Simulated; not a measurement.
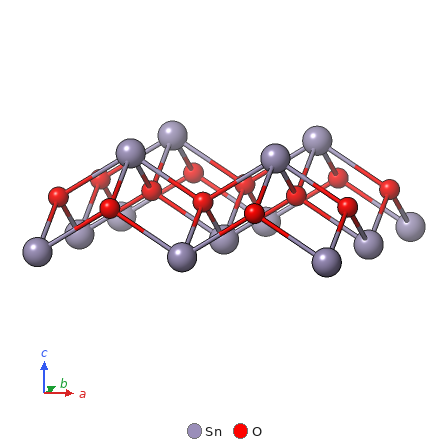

System: SnO (a slab or sheet, periodic in two directions). The picture shows the slab (repeated in the plane, vacuum cut away).

Structure:
```yaml
crystal:
  lattice:
    - [3.82070, 0.00000, 0.00000]
    - [0.00000, 3.82070, 0.00000]
    - [0.00000, 0.00000, 30.63440]
  atoms:
    - { symbol: Sn, position: [0.99985, 0.99985, 0.46142] }
    - { symbol: O, position: [0.99985, 0.49985, 0.50000] }
    - { symbol: O, position: [0.49985, 0.99985, 0.50000] }
    - { symbol: Sn, position: [0.49985, 0.49985, 0.53858] }
```

How it was computed, with an electronic-structure code: two copies of the given sheet stacked at its own cell, the upper one shifted in fractions of a and b and turned or not by 180 degrees, heights relaxed, the binding energy counts from two free sheets, negative where bound, plane waves with PAW datasets, Γ-centred k mesh. Level: PBE with D3(BJ), no spin polarisation.

- wave cutoff: 420 eV
- k mesh: 6×6×1
- occupations: Gaussian
- smearing width: 0.02 eV
- boundary: isolated

Describe the result: the binding energy of the bilayer in each stacking. The cases: shift (0, 0); shift (0.5, 0.5); shift (0.5, 0).

The lowest is shift (0, 0), at −32.39 meV/Å²; the next, shift (0.5, 0), is 20.07 meV/Å² higher.

```tsv
stacking	binding energy of the bilayer (meV/Å²)	distance between centres (Å)	gap on sampled points (eV)
shift (0, 0)	-32.39	4.821	1.036
shift (0.5, 0.5)	-6.97	6.836	2.508
shift (0.5, 0)	-12.32	5.976	1.837
```

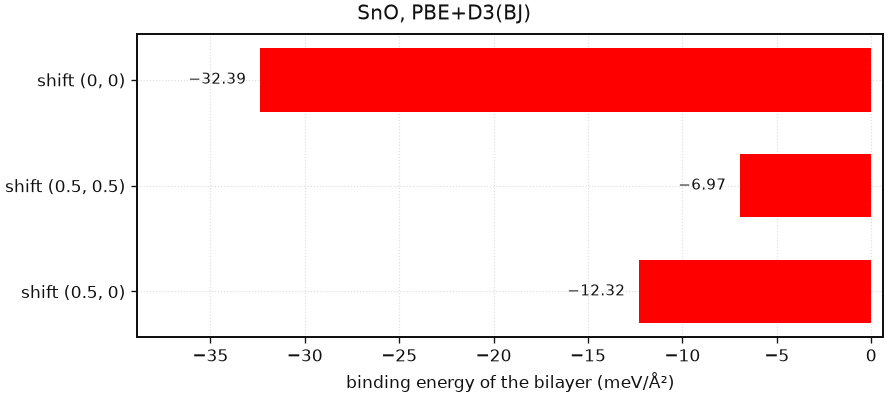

Note: structure snapped to symmetry; symmetry narrowed by constraints; xc potential rough in thin density.

Wall time of the runs: PBE+D3(BJ) cell relaxation (4 atoms), 35 s on 2 threads of Intel Xeon 6975P-C (Granite Rapids); PBE+D3(BJ) relaxation (3 runs, 8 atoms), 2.6 to 3.6 min each on 2 threads of AMD EPYC 7R43 (Zen 3). Launch command: `dft run input.yaml --threads 2 --pin off --max-ram 5120MiB --backend cpu --events-out ev --progress --plain --runs-dir out`. The times give a sense of scale, and aren't a controlled comparison. The hosts were shared with other jobs. The program was a development build.
